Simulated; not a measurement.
**Two runs on CuI**

System: CuI (4 atoms in the cell).
Method of run 1: DFT, PBE, plane waves, PAW, no spin polarisation.

The structure derives from a Materials Project entry. The geometry comes from this level: r2scan-rvv10. Text and figures count atoms from 1; the logs count them from 0 in places.

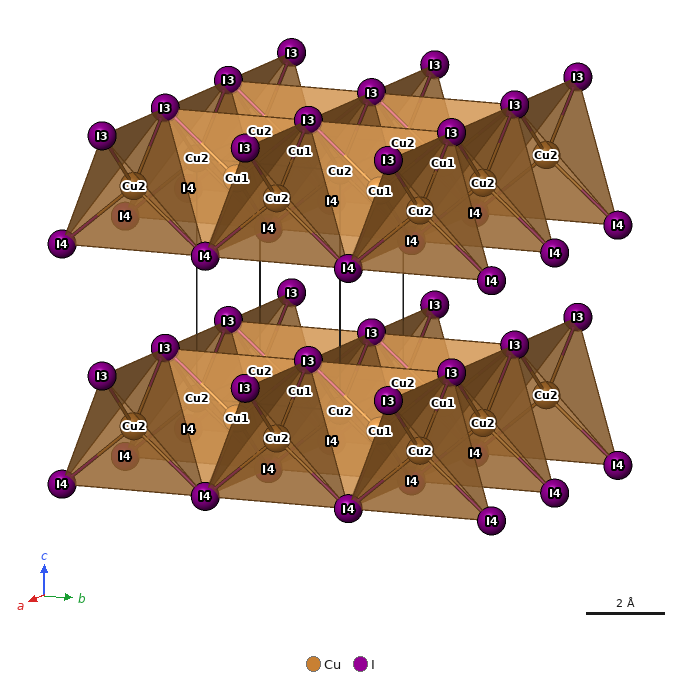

**Figure 1.** The structure (polyhedral view of the cell of the calculation, repeated 2 × 2 × 1, seen slightly off an axis; polyhedra are completed across the faces of the cell; atoms are numbered from 1 in the order of the input).

## The input, run 1
```yaml
crystal:
  lattice:
    - [4.0551101505, 0.0, 0.0]
    - [0.0, 4.0551101505, 0.0]
    - [0.0, 0.0, 6.3456839476]
  atoms:
    - { symbol: Cu, position: [0.5, 0.5, 0.0] }
    - { symbol: Cu, position: [0.0, 0.0, 0.0] }
    - { symbol: I, position: [0.5, 0.0, 0.2667094035] }
    - { symbol: I, position: [0.0, 0.5, 0.7332905965] }
kpoints:
  mp_grid: { grid: [6, 6, 4] }
  band_path:
    path:
      - [0.0, 0.0, 0.0]
      - [0.0, 0.5, 0.0]
      - [0.5, 0.5, 0.0]
      - [0.0, 0.0, 0.5]
      - [0.0, 0.5, 0.5]
      - [0.5, 0.5, 0.5]
    npoints: 1
hamiltonian:
  xc: pbe
scf:
  occupations: { method: fixed }
  n_extra_bands: 5
output:
  forces: true
  stress: true
  eigenvalues: true
```

Launched with:
```bash
dft run input.yaml --threads 2 --pin off --max-ram 2764MiB --backend cpu --events-out ev --progress --plain --runs-dir out
```

Hardware: 2 threads of Arm Neoverse V1, 24 GiB of memory available, shared host.

## Output, shortened to warnings, some set-up lines, iterations and results (run 1)
```
Basis set: ecut = 420 eV, 2037 PW (Γ), exchange–correlation on 60×60×90 points (8 copies of the dense FFT grid, shifted against one another)
Symmetry: 16 space group operations
k-points: 30 of 144
Initial density: superposition of atomic densities (neutral atoms: chi_scale 0, normalization atom), corrected by the library's trained network
[...]
SCF iter   1: F=—  HF=-28276.654212 eV  |F-HF|=—  |Δ(HF+E_count)|=         —  Δρ=1.52e-3  dr2=5.52e-3  ethr=1.77e-3  ⟨swp⟩=5.0  Hψ=4208  notcnv=0  defer=78
SCF iter   2: F=—  HF=-28276.654193 eV  |F-HF|=—  |Δ(HF+E_count)|=   1.88e-5  Δρ=6.97e-4  dr2=6.53e-4  ethr=7.67e-6  ⟨swp⟩=2.3  Hψ=2345  notcnv=0  defer=90
SCF iter   3: F=—  HF=-28276.654371 eV  |F-HF|=—  |Δ(HF+E_count)|=   1.78e-4  Δρ=9.95e-4  dr2=9.51e-4  ethr=9.07e-7  ⟨swp⟩=2.0  Hψ=2338  notcnv=0  defer=90
SCF iter   4: F=—  HF=-28276.654265 eV  |F-HF|=—  |Δ(HF+E_count)|=   1.06e-4  Δρ=2.44e-4  dr2=4.73e-5  ethr=9.07e-7  ⟨swp⟩=2.0  Hψ=1678  notcnv=0  defer=90
SCF iter   5: F=—  HF=-28276.654300 eV  |F-HF|=—  |Δ(HF+E_count)|=   3.57e-5  Δρ=9.16e-5  dr2=1.11e-5  ethr=6.57e-8  ⟨swp⟩=2.0  Hψ=1690  notcnv=0  defer=82
SCF iter   6: F=—  HF=-28276.654311 eV  |F-HF|=—  |Δ(HF+E_count)|=   1.07e-5  Δρ=3.72e-5  dr2=1.63e-6  ethr=1.54e-8  ⟨swp⟩=2.0  Hψ=1728  notcnv=0  defer=86
SCF iter   7: F=—  HF=-28276.654312 eV  |F-HF|=—  |Δ(HF+E_count)|=   7.19e-7  Δρ=1.32e-5  dr2=2.92e-7  ethr=2.26e-9  ⟨swp⟩=2.0  Hψ=1724  notcnv=0  defer=86
SCF iter   8: F=-28276.654312 eV  HF=-28276.654312 eV  |F-HF|=2.54e-9  |Δ(HF+E_count)|=   3.28e-7  Δρ=4.70e-6  dr2=3.21e-8  ethr=1.39e-10  ⟨swp⟩=12.9  Hψ=6439  notcnv=0
SCF 1 converged in 8 iterations: F = -28276.654312 eV  dr2 = 3.21e-8
NSCF: frozen V_eff on 6 k-points
SCF converged after 8 iterations
Free energy (F): -28276.654312 eV
Harris-Foulkes:  -28276.654312 eV  (|F-HF|=2.54e-9)
Internal energy: -28276.654312 eV  (E = F + TS)
E sigma→0 (E₀):  -28276.654312 eV
Fermi energy:    8.922344 eV
--- Per-component energies (eV) ---
  E_band       = -1682.176403
  E_kinetic    = 979.910521
  E_local      = -16612.463908  (includes V_loc(G=0)·N_el)
  E_nonlocal   = 624.154936
  E_hartree    = 7794.592634
  E_xc         = -432.016678
  E_vxc        = -484.129953  (∫ρ·V_xc dr)
  E_paw        = -12981.181687  (= ΣΔE_a)
  E_vpaw       = -1778.838375  (= ΣTr[D̂ρ^β])
  E_aug_tail   = 0.000506  (compensation charges beyond the density's cutoff)
  E_ewald      = -7649.650635
  E_smearing   = -0.000000  (= −TS)
  E_closure    = -0.000000  (closes the sum)
  Σ components = -28276.654312   (vs F -28276.654312, Δ=0.00e0)
--- Forces (eV/Å), atoms counted from 1 ---
  atom   1  Cu     0.00000000     0.00000000    -0.00000000
  atom   2  Cu     0.00000000     0.00000000    -0.00000000
  atom   3  I      0.00000000     0.00000000     0.14849947
  atom   4  I      0.00000000     0.00000000    -0.14849947
  max |Σ_I F_I| component: 2.78e-17 eV/Å
--- Stress (GPa, compression-positive) ---
        2.093315       0.000000       0.000000
        0.000000       2.093315       0.000000
        0.000000       0.000000       2.311975
  P = ⅓ Tr σ = 2.1662 GPa (21.662 kbar)
```

The input of run 2 differs as follows (lines with − go, lines with + come):
```diff
-  xc: pbe
+  xc: r2scan
```

What does this change do to the results?

The total energies belong to different methods, so their difference says nothing on which is more stable or more accurate. The gap on the mesh goes from 1.58 to 2.08 eV. The pressure goes from 2.17 to 1.07 GPa. The largest force goes from 0.148 to 0.012 eV/Å. The functional changes from PBE to r2SCAN. The number of SCF iterations is the same. The default cutoff goes from 420 to 500 eV with the change. The plane waves at Γ go from 2037 to 2679. On the same kind of shared host run 2 took about 2 times as long.

## Output, shortened to warnings, some set-up lines, iterations and results (run 2)
```
Basis set: ecut = 500 eV, 2679 PW (Γ), exchange–correlation on 120×120×192 points (64 copies of the dense FFT grid, shifted against one another)
Symmetry: 16 space group operations
k-points: 30 of 144
Initial density: superposition of atomic densities (neutral atoms: chi_scale 0, normalization atom), corrected by the library's trained network
[...]
SCF iter   1: F=—  HF=-28319.293887 eV  |F-HF|=—  |Δ(HF+E_count)|=         —  Δρ=2.26e-2  dr2=3.06e-1  dr2_τ=3.74e-3  ethr=1.77e-3  ⟨swp⟩=5.0  Hψ=4221  notcnv=0  defer=77
SCF iter   2: F=—  HF=-28319.285660 eV  |F-HF|=—  |Δ(HF+E_count)|=   8.23e-3  Δρ=1.09e-2  dr2=7.90e-2  dr2_τ=2.80e-3  ethr=4.25e-4  ⟨swp⟩=2.2  Hψ=2590  notcnv=0  defer=71
SCF iter   3: F=—  HF=-28319.252970 eV  |F-HF|=—  |Δ(HF+E_count)|=   3.27e-2  Δρ=4.84e-3  dr2=1.72e-2  dr2_τ=1.74e-4  ethr=1.10e-4  ⟨swp⟩=2.1  Hψ=2308  notcnv=0  defer=79
SCF iter   4: F=—  HF=-28319.250082 eV  |F-HF|=—  |Δ(HF+E_count)|=   2.89e-3  Δρ=6.14e-4  dr2=8.64e-4  dr2_τ=2.13e-5  ethr=2.39e-5  ⟨swp⟩=2.1  Hψ=1849  notcnv=0  defer=90
SCF iter   5: F=—  HF=-28319.250293 eV  |F-HF|=—  |Δ(HF+E_count)|=   2.11e-4  Δρ=2.26e-4  dr2=1.21e-4  dr2_τ=1.81e-6  ethr=1.20e-6  ⟨swp⟩=2.0  Hψ=1720  notcnv=0  defer=90
SCF iter   6: F=—  HF=-28319.250293 eV  |F-HF|=—  |Δ(HF+E_count)|=   2.92e-7  Δρ=1.34e-4  dr2=1.38e-5  dr2_τ=1.40e-7  ethr=1.68e-7  ⟨swp⟩=2.0  Hψ=1728  notcnv=0  defer=86
SCF iter   7: F=—  HF=-28319.250296 eV  |F-HF|=—  |Δ(HF+E_count)|=   3.39e-6  Δρ=2.20e-5  dr2=8.60e-7  dr2_τ=1.89e-8  ethr=1.91e-8  ⟨swp⟩=2.1  Hψ=1614  notcnv=0  defer=83
SCF iter   8: F=-28319.250297 eV  HF=-28319.250297 eV  |F-HF|=3.81e-8  |Δ(HF+E_count)|=   4.13e-7  Δρ=7.29e-6  dr2=4.88e-8  dr2_τ=1.11e-9  ethr=1.39e-10  ⟨swp⟩=11.0  Hψ=6691  …
SCF 1 converged in 8 iterations: F = -28319.250297 eV  dr2 = 4.88e-8
NSCF: frozen V_eff on 6 k-points
SCF converged after 8 iterations
Free energy (F): -28319.250297 eV
Harris-Foulkes:  -28319.250297 eV  (|F-HF|=3.81e-8)
Internal energy: -28319.250297 eV  (E = F + TS)
E sigma→0 (E₀):  -28319.250297 eV
Fermi energy:    8.711993 eV
--- Per-component energies (eV) ---
  E_band       = -1761.080405
  E_kinetic    = 979.138980
  E_local      = -16639.764150  (includes V_loc(G=0)·N_el)
  E_nonlocal   = 639.598379
  E_hartree    = 7817.556157
  E_xc         = -405.361454
  E_vxc        = -521.783988  (∫ρ·V_xc dr)
  E_paw        = -13060.311703  (= ΣΔE_a)
  E_vpaw       = -1886.540471  (= ΣTr[D̂ρ^β])
  E_aug_tail   = 0.000238  (compensation charges beyond the density's cutoff)
  E_vtau       = 33.145514  (kinetic-family band-sum trace: ∫τ·v_τ [+ j·A + Jᵃ·Aᵃ] dr)
  E_ewald      = -7649.650635
  E_core_change = -0.456110  (= ΣΔE_core)
  E_smearing   = -0.000000  (= −TS)
  E_closure    = 0.000000  (closes the sum)
  Σ components = -28319.250297   (vs F -28319.250297, Δ=0.00e0)
--- Forces (eV/Å), atoms counted from 1 ---
  atom   1  Cu     0.00000000     0.00000000     0.00000000
  atom   2  Cu     0.00000000     0.00000000    -0.00000000
  atom   3  I     -0.00000000     0.00000000    -0.01218536
  atom   4  I      0.00000000     0.00000000     0.01218536
  max |Σ_I F_I| component: 0.00e0 eV/Å
--- Stress (GPa, compression-positive) ---
        1.087129       0.000000       0.000000
        0.000000       1.087129       0.000000
        0.000000       0.000000       1.027779
  P = ⅓ Tr σ = 1.0673 GPa (10.673 kbar)
```

## The two runs side by side

| quantity | run 1 | run 2 |
| --- | --- | --- |
| outcome | converged | converged |
| free energy per atom (eV) | −7069.1636 | −7079.8126 |
| gap on the mesh (eV) | 1.58 | 2.08 |
| pressure (GPa) | 2.17 | 1.07 |
| largest force (eV/Å) | 0.148 | 0.012 |
| SCF iterations | 8 | 8 |
| irreducible k-points | 30 | 30 |
| plane waves at Γ | 2037 | 2679 |
| wall time (shared host) | 5.3 s | 11 s |
